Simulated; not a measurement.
## Na₄Al₃Si₃ClO₁₂: field-gradient calculation (part 2 of 3)

Continued. System: Na₄Al₃Si₃ClO₁₂ (46 atoms in the cell). Method: DFT, PBE, plane-wave PAW, default files, scalar-relativistic, no spin polarisation; cutoff 420 eV, 3×3×3 k-mesh, Fermi–Dirac smearing of 0.02 eV. The structure derives from a Materials Project entry.

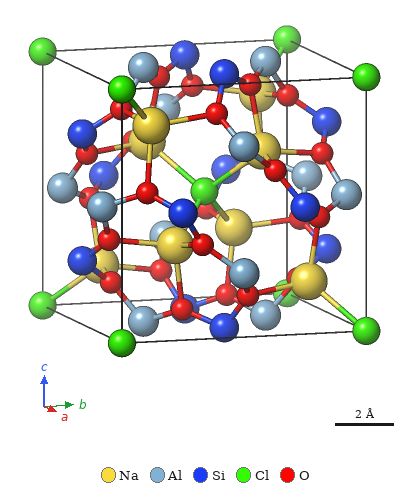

The input geometry (ball-and-stick view of the cell of the calculation, seen slightly off an axis).

**What the program printed, continued**
```
            electrostatic potential = -618.586013 V   contact ρ = 2154.228707 e/Å³
  atom  26  O  V_zz =    +6.040000   η = 0.3017   by run symmetry: allowed   C_q = -3.7359 MHz
            electrostatic potential = -618.586013 V   contact ρ = 2154.228707 e/Å³
  atom  27  O  V_zz =    +6.040000   η = 0.3017   by run symmetry: allowed   C_q = -3.7359 MHz
            electrostatic potential = -618.586013 V   contact ρ = 2154.228707 e/Å³
  atom  28  O  V_zz =    +6.040000   η = 0.3017   by run symmetry: allowed   C_q = -3.7359 MHz
            electrostatic potential = -618.586013 V   contact ρ = 2154.228707 e/Å³
  atom  29  O  V_zz =    +6.040000   η = 0.3017   by run symmetry: allowed   C_q = -3.7359 MHz
            electrostatic potential = -618.586013 V   contact ρ = 2154.228707 e/Å³
  atom  30  O  V_zz =    +6.040000   η = 0.3017   by run symmetry: allowed   C_q = -3.7359 MHz
            electrostatic potential = -618.586013 V   contact ρ = 2154.228707 e/Å³
  atom  31  O  V_zz =    +6.040000   η = 0.3017   by run symmetry: allowed   C_q = -3.7359 MHz
            electrostatic potential = -618.586013 V   contact ρ = 2154.228707 e/Å³
  atom  32  O  V_zz =    +6.040000   η = 0.3017   by run symmetry: allowed   C_q = -3.7359 MHz
            electrostatic potential = -618.586013 V   contact ρ = 2154.228707 e/Å³
  atom  33  O  V_zz =    +6.040000   η = 0.3017   by run symmetry: allowed   C_q = -3.7359 MHz
            electrostatic potential = -618.586013 V   contact ρ = 2154.228707 e/Å³
  atom  34  O  V_zz =    +6.040000   η = 0.3017   by run symmetry: allowed   C_q = -3.7359 MHz
            electrostatic potential = -618.586013 V   contact ρ = 2154.228707 e/Å³
  atom  35  O  V_zz =    +6.040000   η = 0.3017   by run symmetry: allowed   C_q = -3.7359 MHz
            electrostatic potential = -618.586013 V   contact ρ = 2154.228707 e/Å³
  atom  36  O  V_zz =    +6.040000   η = 0.3017   by run symmetry: allowed   C_q = -3.7359 MHz
            electrostatic potential = -618.586013 V   contact ρ = 2154.228707 e/Å³
  atom  37  O  V_zz =    +6.040000   η = 0.3017   by run symmetry: allowed   C_q = -3.7359 MHz
            electrostatic potential = -618.586013 V   contact ρ = 2154.228707 e/Å³
  atom  38  O  V_zz =    +6.040000   η = 0.3017   by run symmetry: allowed   C_q = -3.7359 MHz
            electrostatic potential = -618.586013 V   contact ρ = 2154.228707 e/Å³
  atom  39  O  V_zz =    +6.040000   η = 0.3017   by run symmetry: allowed   C_q = -3.7359 MHz
            electrostatic potential = -618.586013 V   contact ρ = 2154.228707 e/Å³
  atom  40  O  V_zz =    +6.040000   η = 0.3017   by run symmetry: allowed   C_q = -3.7359 MHz
            electrostatic potential = -618.586013 V   contact ρ = 2154.228707 e/Å³
  atom  41  O  V_zz =    +6.040000   η = 0.3017   by run symmetry: allowed   C_q = -3.7359 MHz
            electrostatic potential = -618.586013 V   contact ρ = 2154.228707 e/Å³
  atom  42  O  V_zz =    +6.040000   η = 0.3017   by run symmetry: allowed   C_q = -3.7359 MHz
            electrostatic potential = -618.586013 V   contact ρ = 2154.228707 e/Å³
  atom  43  O  V_zz =    +6.040000   η = 0.3017   by run symmetry: allowed   C_q = -3.7359 MHz
            electrostatic potential = -618.586013 V   contact ρ = 2154.228707 e/Å³
  atom  44  O  V_zz =    +6.040000   η = 0.3017   by run symmetry: allowed   C_q = -3.7359 MHz
            electrostatic potential = -618.586013 V   contact ρ = 2154.228707 e/Å³
  atom  45  O  V_zz =    +6.040000   η = 0.3017   by run symmetry: allowed   C_q = -3.7359 MHz
            electrostatic potential = -618.586013 V   contact ρ = 2154.228707 e/Å³
  atom  46  O  V_zz =    +6.040000   η = 0.3017   by run symmetry: allowed   C_q = -3.7359 MHz
            electrostatic potential = -618.586013 V   contact ρ = 2154.228707 e/Å³
--- Band table (eV) ---
  k-point 0: bands = ["-46.9551", "-46.9550", "-46.9550", "-46.9550", "-46.9550", "-46.9550", "-46.9550", "-46.9550", "-18.9090", "-18.9090", "-18.9049", "-18.9049", "-18.9049", "-18.8983", "-18.8983", "-18.8983", "-18.8955", "-18.8955", "-18.8955", "-18.8950", "-18.8924", "-18.8924", "-18.8912", "-18.8912", "-18.8912", "-18.8904", "-18.8856", "-18.8856", "-18.8856", "-18.8839", "-18.8839", "-18.8839", "-16.5841", "-16.2897", "-16.2897", "-16.1376", "-16.1376", "-16.1376", "-15.3932", "-15.3932",
      "-15.3932", "-15.2044", "-15.2044", "-14.9225", "-14.9225", "-14.9225", "-14.9033", "-14.9033", "-14.9033", "-14.8742", "-14.8742", "-14.8742", "-14.8689", "-14.8007", "-14.8007", "-14.8007", "-10.4525", "-10.4523", "-5.4127", "-4.6251", "-4.6251", "-4.4073", "-4.4073", "-4.4073", "-3.7368", "-3.7368", "-3.7368", "-2.5131", "-2.5131", "-2.5070", "-2.5070", "-2.5070", "-2.4786", "-2.4786", "-2.4786", "-2.3439", "-2.3439", "-2.3439", "-1.9080", "-1.9080",
      "-1.9080", "-1.8191", "-1.2096", "-1.2096", "-0.9841", "-0.8327", "-0.7986", "-0.7986", "-0.7986", "-0.7361", "-0.7361", "-0.6102", "-0.4619", "-0.4619", "-0.4619", "-0.0285", "-0.0285", "-0.0285", "0.0299", "0.0299", "0.2250", "0.2250", "0.2250", "0.2396", "0.2396", "0.2396", "0.4584", "0.4584", "0.4584", "0.5042", "0.5042", "0.5042", "0.8167", "0.8167", "0.8167", "0.9005", "0.9005", "0.9005", "1.1052", "1.1052",
      "1.1268", "1.1268", "1.1268", "1.1475", "1.1475", "1.1475", "1.1931", "1.1931", "1.1931", "1.1951", "1.4767", "1.4767", "1.4767", "1.5706", "1.5706", "1.5706", "6.4223", "8.6045", "8.6045", "8.6103", "9.1522", "9.1522", "9.1522", "10.0369", "10.0369", "10.0369", "10.2479", "10.2479", "10.2701", "10.2701", "10.2701", "10.7110", "10.7110", "10.7110", "11.0505", "11.0614", "11.0614", "11.0614", "11.1976", "11.1976",
      "11.1976", "11.4992", "11.4992", "11.4992", "11.8453", "11.8453", "11.8453", "11.9879", "12.5217", "12.5217", "12.5217", "12.5904", "12.5904", "12.6437", "12.6437", "12.6437", "12.8841", "12.8841", "12.9836", "12.9836", "12.9836", "13.1049"]
  k-point 1: bands = ["-46.9551", "-46.9551", "-46.9550", "-46.9550", "-46.9550", "-46.9550", "-46.9550", "-46.9550", "-18.9082", "-18.9069", "-18.9051", "-18.9035", "-18.9035", "-18.9000", "-18.8994", "-18.8994", "-18.8971", "-18.8948", "-18.8948", "-18.8941", "-18.8927", "-18.8927", "-18.8923", "-18.8921", "-18.8914", "-18.8908", "-18.8853", "-18.8849", "-18.8849", "-18.8845", "-18.8841", "-18.8841", "-16.5288", "-16.3909", "-16.2478", "-16.1638", "-16.1373", "-16.1373", "-15.3941", "-15.3941",
      "-15.3565", "-15.2539", "-15.0833", "-14.9218", "-14.9174", "-14.9174", "-14.9121", "-14.9084", "-14.9078", "-14.9078", "-14.8733", "-14.8733", "-14.8643", "-14.8420", "-14.8017", "-14.8017", "-10.4524", "-10.4523", "-5.2821", "-4.9378", "-4.5532", "-4.4148", "-4.3927", "-4.3927", "-3.7542", "-3.7542", "-3.4261", "-2.8839", "-2.5463", "-2.5463", "-2.5132", "-2.5132", "-2.4965", "-2.4713", "-2.4489", "-2.3814", "-2.2037", "-2.2037", "-1.9814", "-1.9814",
      "-1.7754", "-1.7686", "-1.2299", "-1.1544", "-1.0578", "-0.9402", "-0.7971", "-0.7642", "-0.7512", "-0.7512", "-0.6576", "-0.6130", "-0.5839", "-0.5839", "-0.2691", "-0.0162", "0.0212", "0.0223", "0.0223", "0.0486", "0.1080", "0.1741", "0.1991", "0.1991", "0.3325", "0.3325", "0.4644", "0.4644", "0.4767", "0.4913", "0.4935", "0.4935", "0.8005", "0.8005", "0.8195", "0.8647", "0.9713", "0.9713", "1.0574", "1.0984",
      "1.1040", "1.1040", "1.1383", "1.1559", "1.1559", "1.1668", "1.1668", "1.1757", "1.2073", "1.2232", "1.4746", "1.4746", "1.4916", "1.5340", "1.5340", "1.5392", "6.8212", "7.7684", "8.8627", "8.8792", "9.2610", "9.2610", "9.5477", "9.5858", "9.6544", "9.6544", "9.7284", "10.0881", "10.4029", "10.4029", "10.4483", "10.7987", "10.7987", "10.8480", "10.9231", "10.9231", "11.0018", "11.1408", "11.1408", "11.1427",
      "11.3791", "11.4104", "11.5652", "11.5652", "11.8930", "12.0033", "12.0033", "12.2503", "12.3375", "12.5155", "12.5223", "12.5223", "12.6006", "12.6520", "12.7129", "12.7129", "12.8361", "12.8750", "12.9260", "13.2878", "13.2878", "13.3575"]
  k-point 2: bands = ["-46.9551", "-46.9551", "-46.9550", "-46.9550", "-46.9550", "-46.9550", "-46.9550", "-46.9550", "-18.9066", "-18.9055", "-18.9041", "-18.9038", "-18.9023", "-18.9003", "-18.9003", "-18.8988", "-18.8970", "-18.8967", "-18.8948", "-18.8948", "-18.8945", "-18.8933", "-18.8929", "-18.8924", "-18.8911", "-18.8906", "-18.8853", "-18.8851", "-18.8848", "-18.8843", "-18.8841", "-18.8837", "-16.4789", "-16.3822", "-16.2919", "-16.2156", "-16.1425", "-16.1371", "-15.3940", "-15.3758",
      "-15.3002", "-15.2040", "-15.0984", "-14.9754", "-14.9279", "-14.9234", "-14.9151", "-14.9112", "-14.9008", "-14.8962", "-14.8746", "-14.8714", "-14.8573", "-14.8412", "-14.8199", "-14.8025", "-10.4524", "-10.4524", "-5.1697", "-4.9367", "-4.7216", "-4.5767", "-4.3858", "-4.2747", "-3.7513", "-3.6096", "-3.3209", "-2.9730", "-2.7101", "-2.6070", "-2.5911", "-2.5382", "-2.5347", "-2.5174", "-2.3580", "-2.2652", "-2.2342", "-2.0452", "-2.0120", "-1.8334",
      "-1.8170", "-1.7493", "-1.2505", "-1.1512", "-1.1243", "-0.9830", "-0.9454", "-0.7862", "-0.6831", "-0.6787", "-0.6509", "-0.5752", "-0.5266", "-0.5105", "-0.4124", "-0.1636", "-0.0292", "0.0135", "0.0380", "0.1139", "0.1899", "0.2092", "0.2353", "0.2759", "0.3078", "0.3650", "0.4307", "0.4570", "0.4713", "0.4740", "0.4767", "0.4860", "0.7830", "0.8327", "0.8418", "0.9063", "0.9459", "1.0244", "1.0588", "1.0629",
      "1.0779", "1.1034", "1.1254", "1.1299", "1.1578", "1.1747", "1.1781", "1.1911", "1.2455", "1.2581", "1.4583", "1.4740", "1.4830", "1.4925", "1.5110", "1.5128", "7.1755", "8.0135", "8.0808", "8.7653", "9.0878", "9.3382", "9.5169", "9.6094", "9.7904", "9.8093", "9.9443", "10.0214", "10.0839", "10.3958", "10.4022", "10.4801", "10.5353", "10.7879", "10.7934", "10.9439", "10.9854", "11.1418", "11.2561", "11.3124",
      "11.4172", "11.6160", "11.6335", "11.8629", "11.9496", "11.9899", "12.1625", "12.3155", "12.3872", "12.4420", "12.5498", "12.5999", "12.6035", "12.7027", "12.7991", "12.8308", "12.8866", "12.9842", "13.0427", "13.0768", "13.1453", "13.2365"]
  k-point 3: bands = ["-46.9551", "-46.9551", "-46.9550", "-46.9550", "-46.9550", "-46.9550", "-46.9550", "-46.9550", "-18.9046", "-18.9046", "-18.9029", "-18.9029", "-18.9027", "-18.9006", "-18.8994", "-18.8978", "-18.8978", "-18.8962", "-18.8962", "-18.8952", "-18.8952", "-18.8944", "-18.8944", "-18.8939", "-18.8910", "-18.8910", "-18.8851", "-18.8846", "-18.8846", "-18.8840", "-18.8839", "-18.8839", "-16.4310", "-16.3314", "-16.3314", "-16.2115", "-16.2115", "-16.1853", "-15.3297", "-15.3025",
      "-15.3025", "-15.1574", "-15.1574", "-15.0374", "-14.9395", "-14.9373", "-14.9001", "-14.9001", "-14.8975", "-14.8975", "-14.8651", "-14.8651", "-14.8577", "-14.8415", "-14.8241", "-14.8241", "-10.4524", "-10.4524", "-5.0621", "-4.8279", "-4.8279", "-4.5498", "-4.5498", "-4.4636", "-3.5359", "-3.3631", "-3.3631", "-2.9070", "-2.9070", "-2.7576", "-2.6152", "-2.6152", "-2.6104", "-2.6104", "-2.2349", "-2.1466", "-2.0426", "-2.0426", "-1.9284", "-1.8658",
      "-1.8658", "-1.7569", "-1.1804", "-1.1804", "-1.1753", "-0.9890", "-0.9743", "-0.9743", "-0.7600", "-0.7505", "-0.5235", "-0.5235", "-0.4960", "-0.4164", "-0.4164", "-0.2974", "0.0563", "0.0563", "0.0857", "0.1629", "0.1629", "0.2597", "0.2597", "0.2810", "0.2952", "0.2952", "0.4318", "0.4318", "0.4414", "0.4441", "0.4551", "0.4551", "0.8511", "0.8511", "0.8686", "0.9454", "0.9454", "1.0215", "1.0377", "1.0643",
      "1.0812", "1.0812", "1.1059", "1.1059", "1.1772", "1.2016", "1.2016", "1.2366", "1.2438", "1.2438", "1.4653", "1.4657", "1.4657", "1.4735", "1.4836", "1.4836", "7.4922", "8.2334", "8.3223", "8.3223", "8.9021", "8.9542", "8.9542", "9.3847", "9.9215", "9.9215", "10.1121", "10.1121", "10.3389", "10.4484", "10.4484", "10.5024", "10.6903", "10.6903", "10.7422", "10.9449", "10.9449", "11.0083", "11.0083", "11.0381",
      "11.4127", "11.6826", "11.9086", "11.9086", "12.0627", "12.0627", "12.3200", "12.3410", "12.4847", "12.4847", "12.6350", "12.6350", "12.7211", "12.8223", "12.8875", "12.8875", "12.9446", "12.9446", "13.0952", "13.1145", "13.1145", "13.3955"]
--- Löwdin populations: 46 sites ---
  site symbol       q [e]
     0     Na      8.1870
     1     Na      8.1870
     2     Na      8.1870
     3     Na      8.1870
     4     Na      8.1870
     5     Na      8.1870
     6     Na      8.1870
     7     Na      8.1870
     8     Al      1.6687
     9     Al      1.6687
    10     Al      1.6687
    11     Al      1.6687
    12     Al      1.6687
    13     Al      1.6687
    14     Si      2.3001
    15     Si      2.3001
    16     Si      2.3001
    17     Si      2.3001
    18     Si      2.3001
    19     Si      2.3001
    20     Cl      7.6545
    21     Cl      7.6545
    22      O      6.8831
    23      O      6.8831
    24      O      6.8831
    25      O      6.8831
    26      O      6.8831
    27      O      6.8831
    28      O      6.8831
    29      O      6.8831
    30      O      6.8831
    31      O      6.8831
    32      O      6.8831
    33      O      6.8831
    34      O      6.8831
    35      O      6.8831
    36      O      6.8831
    37      O      6.8831
    38      O      6.8831
    39      O      6.8831
    40      O      6.8831
    41      O      6.8831
    42      O      6.8831
    43      O      6.8831
    44      O      6.8831
    45      O      6.8831
  spilling = 0.008043 (of n_electrons = 272.000000)
```

**File populations.tsv**
```
# site	symbol	l	j	q
# orbitals = lowdin
# n_electrons = 272.000000
# spilling = 0.008043
0	Na	0_2S	-	1.986884
0	Na	0_3S	-	0.203745
0	Na	1_2P	-	5.996325
1	Na	0_2S	-	1.986884
1	Na	0_3S	-	0.203745
1	Na	1_2P	-	5.996325
2	Na	0_2S	-	1.986884
2	Na	0_3S	-	0.203745
2	Na	1_2P	-	5.996325
3	Na	0_2S	-	1.986884
3	Na	0_3S	-	0.203745
3	Na	1_2P	-	5.996325
4	Na	0_2S	-	1.986884
4	Na	0_3S	-	0.203745
4	Na	1_2P	-	5.996325
5	Na	0_2S	-	1.986884
5	Na	0_3S	-	0.203745
5	Na	1_2P	-	5.996325
6	Na	0_2S	-	1.986884
6	Na	0_3S	-	0.203745
6	Na	1_2P	-	5.996325
7	Na	0_2S	-	1.986884
7	Na	0_3S	-	0.203745
7	Na	1_2P	-	5.996325
8	Al	0_3S	-	0.501251
8	Al	1_3P	-	1.167454
9	Al	0_3S	-	0.501251
9	Al	1_3P	-	1.167454
10	Al	0_3S	-	0.501251
10	Al	1_3P	-	1.167454
11	Al	0_3S	-	0.501251
11	Al	1_3P	-	1.167454
12	Al	0_3S	-	0.501251
12	Al	1_3P	-	1.167454
13	Al	0_3S	-	0.501251
13	Al	1_3P	-	1.167454
14	Si	0_3S	-	0.701223
14	Si	1_3P	-	1.598923
15	Si	0_3S	-	0.701223
15	Si	1_3P	-	1.598923
16	Si	0_3S	-	0.701223
16	Si	1_3P	-	1.598923
```

The run behind this (46 atoms in its input) needed 1.8 min on one thread of Arm Neoverse V1. The command was `dft run input.yaml --threads 1 --pin off --max-ram 2560MiB --backend cpu --events-out ev --progress --plain --runs-dir out`. The host was shared with other jobs. The program was a development build.
